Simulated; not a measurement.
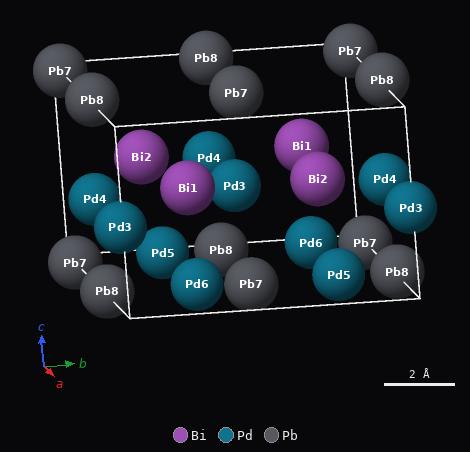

The structure (spheres-only view of the cell 2 times as large as that of the calculation, set on its symmetry axes, seen slightly off an axis; atoms are numbered from 1 in the order of the input).

## Two runs on BiPd2Pb

System: BiPd2Pb (Cm, 8 atoms in the cell).
Method of run 1: DFT PBE, scalar-relativistic, plane waves, PAW, no spin polarisation.

The structure derives from an entry of the Crystallography Open Database. Text and figures count atoms from 1; the logs count them from 0 in places.

**Input, run 1**
```yaml
crystal:
  lattice:
    - [3.5855, -4.3385, 0.0]
    - [3.5855, 4.3385, 0.0]
    - [-1.7468122718, 0.0, 5.294267833]
  atoms:
    - { symbol: Bi, position: [0.505, 0.057, 0.58] }
    - { symbol: Bi, position: [0.057, 0.505, 0.58] }
    - { symbol: Pd, position: [0.961, 0.961, 0.462] }
    - { symbol: Pd, position: [0.551, 0.551, 0.472] }
    - { symbol: Pd, position: [0.173, 0.661, 0.124] }
    - { symbol: Pd, position: [0.661, 0.173, 0.124] }
    - { symbol: Pb, position: [0.12, 0.12, 0.0] }
    - { symbol: Pb, position: [0.641, 0.641, 0.022] }
basis:
  ecutwfc: 420
kpoints:
  mp_grid: { grid: [8, 8, 8] }
hamiltonian:
  xc: pbe
scf:
  occupations: { method: gaussian, width: 0.1 }
output:
  forces: true
  stress: true
  eigenvalues: true
  populations: true
```

Command:
```bash
dft run input.yaml --threads 1 --pin off --max-ram 2560MiB --backend cpu --events-out ev --progress --plain --runs-dir out
```

Hardware: 1 thread of Arm Neoverse V1, 24 GiB of memory available, shared host.

**Output, shortened to warnings, some set-up lines, iterations and results (run 1)**
```
Basis set: ecut = 420 eV, 3243 PW (Γ), exchange–correlation on 80×80×80 points (8 copies of the dense FFT grid, shifted against one another)
Symmetry: 2 space group operations
k-points: 150 of 512 (time reversal used)
Initial density: superposition of atomic densities (neutral atoms: chi_scale 0, normalization atom), corrected by the library's trained network
[...]
SCF iter   1: F=—  HF=-76499.360184 eV  |F-HF|=—  |Δ(HF+E_count)|=         —  Δρ=2.54e-3  dr2=8.03e-3  ethr=1.77e-3  ⟨swp⟩=6.4  Hψ=45978  notcnv=0  defer=298
SCF iter   2: F=—  HF=-76499.362637 eV  |F-HF|=—  |Δ(HF+E_count)|=   2.45e-3  Δρ=1.45e-3  dr2=2.99e-3  ethr=6.17e-6  ⟨swp⟩=2.5  Hψ=22549  notcnv=0  defer=323
SCF iter   3: F=—  HF=-76499.362872 eV  |F-HF|=—  |Δ(HF+E_count)|=   2.36e-4  Δρ=3.48e-4  dr2=3.46e-4  ethr=2.30e-6  ⟨swp⟩=2.0  Hψ=14907  notcnv=0  defer=323
SCF iter   4: F=—  HF=-76499.362812 eV  |F-HF|=—  |Δ(HF+E_count)|=   6.01e-5  Δρ=1.24e-4  dr2=5.58e-5  ethr=2.66e-7  ⟨swp⟩=2.2  Hψ=15328  notcnv=0  defer=323
SCF iter   5: F=—  HF=-76499.362800 eV  |F-HF|=—  |Δ(HF+E_count)|=   1.20e-5  Δρ=3.89e-5  dr2=3.87e-6  ethr=4.29e-8  ⟨swp⟩=2.0  Hψ=14663  notcnv=0  defer=323
SCF iter   6: F=—  HF=-76499.362800 eV  |F-HF|=—  |Δ(HF+E_count)|=   3.26e-7  Δρ=1.34e-5  dr2=3.46e-7  ethr=2.98e-9  ⟨swp⟩=2.0  Hψ=16833  notcnv=0  defer=323
SCF iter   7: F=-76499.362800 eV  HF=-76499.362800 eV  |F-HF|=2.62e-8  |Δ(HF+E_count)|=   2.36e-8  Δρ=3.99e-6  dr2=3.75e-8  ethr=7.69e-11  ⟨swp⟩=12.3  Hψ=61132  notcnv=0
SCF 1 converged in 7 iterations: F = -76499.362800 eV  dr2 = 3.75e-8
SCF converged after 7 iterations
Free energy (F): -76499.362800 eV
Harris-Foulkes:  -76499.362800 eV  (|F-HF|=2.62e-8)
Internal energy: -76499.347338 eV  (E = F + TS)
E sigma→0 (E₀):  -76499.355069 eV
Entropy (-TS):   -0.015462 eV (-1.933 meV/atom)
Fermi energy:    15.946737 eV
--- Per-component energies (eV) ---
  E_band       = -818.988093
  E_kinetic    = 3255.707931
  E_local      = -13319.692873  (includes V_loc(G=0)·N_el)
  E_nonlocal   = 2693.894942
  E_hartree    = 5266.862059
  E_xc         = -1421.870223
  E_vxc        = -1404.797126  (∫ρ·V_xc dr)
  E_paw        = -57150.193740  (= ΣΔE_a)
  E_vpaw       = -2577.822481  (= ΣTr[D̂ρ^β])
  E_aug_tail   = 0.000074  (compensation charges beyond the density's cutoff)
  E_ewald      = -15824.055509
  E_smearing   = -0.015462  (= −TS)
  E_closure    = 0.000000  (closes the sum)
  Σ components = -76499.362800   (vs F -76499.362800, Δ=0.00e0)
--- Forces (eV/Å), atoms counted from 1 ---
  atom   1  Bi     0.04263260     0.05321535    -0.12247210
  atom   2  Bi     0.04263260    -0.05321535    -0.12247210
  atom   3  Pd     0.09458828     0.00000000     0.11272922
  atom   4  Pd    -0.18494007     0.00000000     0.44926810
  atom   5  Pd    -0.17796084     0.03060203     0.11637908
  atom   6  Pd    -0.17796084    -0.03060203     0.11637908
  atom   7  Pb     0.16780488     0.00000000     0.22052909
  atom   8  Pb     0.19318583     0.00000000    -0.77035516
  max |Σ_I F_I| component: 1.76e-5 eV/Å
--- Stress (GPa, compression-positive) ---
        5.612919       0.000000      -0.237290
        0.000000       5.776340       0.000000
       -0.237290       0.000000       5.986251
  P = ⅓ Tr σ = 5.7918 GPa (57.918 kbar)
--- Löwdin populations: 8 sites ---
  site symbol       q [e]
     0     Bi     15.2722
     1     Bi     15.2722
     2     Pd     17.3958
     3     Pd     17.4009
     4     Pd     17.4060
     5     Pd     17.4060
     6     Pb     14.4722
     7     Pb     14.6019
  spilling = 0.005945 (of n_electrons = 130.000000)
```

Run 2 used a changed input.

**The two runs side by side**

| quantity | run 1 | run 2 |
| --- | --- | --- |
| outcome | converged | converged |
| free energy per atom (eV) | −9562.4203 | −9562.4214 |
| energy per atom, smearing taken to zero (eV) | −9562.4194 | −9562.4205 |
| gap on the mesh (eV) | 0.00 | 0.00 |
| pressure (GPa) | 5.79 | 5.96 |
| largest force (eV/Å) | 0.794 | 0.759 |
| SCF iterations | 7 | 7 |
| irreducible k-points | 150 | 24 |
| plane waves at Γ | 3243 | 3243 |
| wall time (shared host) | 4.5 min | 30 s |

Which change of the input explains these differences?

The change (lines with − go, lines with + come):
```diff
-  mp_grid: { grid: [8, 8, 8] }
+  mp_grid: { grid: [4, 4, 4] }
-  populations: true
```

The free energy of run 2 is 1.1 meV per atom lower, which measures how much it depends on this numerical setting. The pressure goes from 5.79 to 5.96 GPa. The largest force goes from 0.794 to 0.759 eV/Å. The number of SCF iterations is the same. The irreducible k-points go from 150 to 24. On the same kind of shared host run 2 took about 0.11 times as long.

**Output, shortened to warnings, some set-up lines, iterations and results (run 2)**
```
Basis set: ecut = 420 eV, 3243 PW (Γ), exchange–correlation on 80×80×80 points (8 copies of the dense FFT grid, shifted against one another)
Symmetry: 2 space group operations
k-points: 24 of 64 (time reversal used)
Initial density: superposition of atomic densities (neutral atoms: chi_scale 0, normalization atom), corrected by the library's trained network
[...]
SCF iter   1: F=—  HF=-76499.369679 eV  |F-HF|=—  |Δ(HF+E_count)|=         —  Δρ=2.72e-3  dr2=1.09e-2  ethr=1.77e-3  ⟨swp⟩=6.8  Hψ=7460  notcnv=0  defer=42
SCF iter   2: F=—  HF=-76499.371659 eV  |F-HF|=—  |Δ(HF+E_count)|=   1.98e-3  Δρ=1.55e-3  dr2=4.42e-3  ethr=8.41e-6  ⟨swp⟩=2.2  Hψ=3050  notcnv=0  defer=46
SCF iter   3: F=—  HF=-76499.371537 eV  |F-HF|=—  |Δ(HF+E_count)|=   1.21e-4  Δρ=4.02e-4  dr2=5.80e-4  ethr=3.40e-6  ⟨swp⟩=2.0  Hψ=2370  notcnv=0  defer=46
SCF iter   4: F=—  HF=-76499.371407 eV  |F-HF|=—  |Δ(HF+E_count)|=   1.30e-4  Δρ=1.46e-4  dr2=7.24e-5  ethr=4.46e-7  ⟨swp⟩=2.2  Hψ=2361  notcnv=0  defer=46
SCF iter   5: F=—  HF=-76499.371406 eV  |F-HF|=—  |Δ(HF+E_count)|=   8.03e-7  Δρ=4.10e-5  dr2=3.95e-6  ethr=5.57e-8  ⟨swp⟩=2.0  Hψ=2369  notcnv=0  defer=46
SCF iter   6: F=—  HF=-76499.371406 eV  |F-HF|=—  |Δ(HF+E_count)|=   6.04e-9  Δρ=1.43e-5  dr2=4.49e-7  ethr=3.04e-9  ⟨swp⟩=2.0  Hψ=2631  notcnv=0  defer=46
SCF iter   7: F=-76499.371406 eV  HF=-76499.371406 eV  |F-HF|=4.55e-8  |Δ(HF+E_count)|=   4.58e-8  Δρ=4.63e-6  dr2=6.20e-8  ethr=7.69e-11  ⟨swp⟩=12.2  Hψ=9918  notcnv=0
SCF 1 converged in 7 iterations: F = -76499.371406 eV  dr2 = 6.20e-8
SCF converged after 7 iterations
Free energy (F): -76499.371406 eV
Harris-Foulkes:  -76499.371406 eV  (|F-HF|=4.55e-8)
Internal energy: -76499.356770 eV  (E = F + TS)
E sigma→0 (E₀):  -76499.364088 eV
Entropy (-TS):   -0.014636 eV (-1.830 meV/atom)
Fermi energy:    15.936494 eV
--- Per-component energies (eV) ---
  E_band       = -818.298134
  E_kinetic    = 3255.980974
  E_local      = -13320.605137  (includes V_loc(G=0)·N_el)
  E_nonlocal   = 2693.902096
  E_hartree    = 5267.456306
  E_xc         = -1422.065191
  E_vxc        = -1405.022724  (∫ρ·V_xc dr)
  E_paw        = -57149.970382  (= ΣΔE_a)
  E_vpaw       = -2577.464096  (= ΣTr[D̂ρ^β])
  E_aug_tail   = 0.000074  (compensation charges beyond the density's cutoff)
  E_ewald      = -15824.055509
  E_smearing   = -0.014636  (= −TS)
  E_closure    = 0.000000  (closes the sum)
  Σ components = -76499.371406   (vs F -76499.371406, Δ=0.00e0)
--- Forces (eV/Å), atoms counted from 1 ---
  atom   1  Bi     0.02204539     0.03636236    -0.13687516
  atom   2  Bi     0.02204539    -0.03636236    -0.13687516
  atom   3  Pd     0.08231809     0.00000000     0.03150149
  atom   4  Pd    -0.16920340     0.00000000     0.45377558
  atom   5  Pd    -0.17995708     0.02901161     0.12026694
  atom   6  Pd    -0.17995708    -0.02901161     0.12026694
  atom   7  Pb     0.18487817     0.00000000     0.27541836
  atom   8  Pb     0.21781301     0.00000000    -0.72752167
  max |Σ_I F_I| component: 4.27e-5 eV/Å
--- Stress (GPa, compression-positive) ---
        5.684734       0.000000      -0.162697
        0.000000       6.214954       0.000000
       -0.162697       0.000000       5.987459
  P = ⅓ Tr σ = 5.9624 GPa (59.624 kbar)
```

For both runs: Spin–orbit coupling is left out, which matters for Bi and Pb. For run 1: The cell is under a pressure of 5.8 GPa at this level, so it is not at its equilibrium volume. For run 2: The cell is under a pressure of 6.0 GPa at this level, so it is not at its equilibrium volume.
